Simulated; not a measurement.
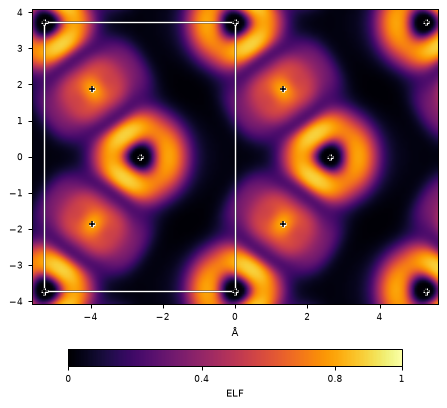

The ELF on a plane through atoms (crosses mark nuclei in the plane).

Theory: DFT r2SCAN, scalar-relativistic, plane waves, PAW.

Candidates:
A. Au2S, a = 5.28 Å, b = 5.28 Å, c = 5.28 Å, α = 90.00°, β = 90.00°, γ = 90.00°. Space group Pn-3m.
B. YBRh3, a = 4.18 Å, b = 4.18 Å, c = 4.18 Å, α = 90.00°, β = 90.00°, γ = 90.00°. Space group Pm-3m; computed without spin polarisation.

Question: Which candidate gave the map?

Answer: Candidate A: Au2S on the (101̄) plane of the conventional cell, which holds S and Au. Au–S (2.29 Å): the ELF peaks at about 0.90 in the valence shell of S, 0.7 Å from its nucleus, and is about 0.40 at the midpoint.

Of two timed runs behind this (r2SCAN cell relaxation), the shorter needed 14 s of wall time and the longer 18 s, on 2 to 4 threads of Intel Xeon Platinum 8488C (Sapphire Rapids). Shared hosts; development build.
